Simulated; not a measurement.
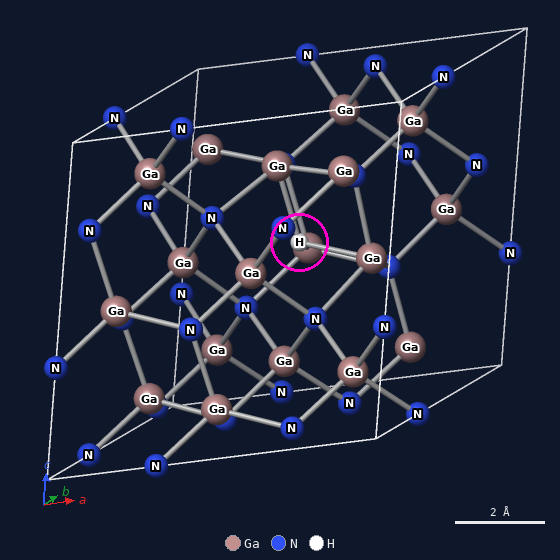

Ball-and-stick representation of a periodic structure, projected slightly off an axis. Lines trace the edges of the supercell. The host is GaN, in a cell of 36 sites, and the cell carries a charge of -1. A ring marks the defect's site.

**Name the defect and give its surroundings.**

An interstitial hydrogen atom. It is bonded to three Ga in a trigonal pyramidal arrangement at about 1.8 Å.

The atoms were relaxed in the host's cell with the program, DFT PBE, scalar-relativistic, plane waves, PAW.

Cost: the PBE relaxation behind this (37 atoms in its input) took 65 s of wall time on 4 threads of Intel Xeon 6975P-C (Granite Rapids), with a peak memory of 1.9 GiB. The machine was shared, and the program was a development build.
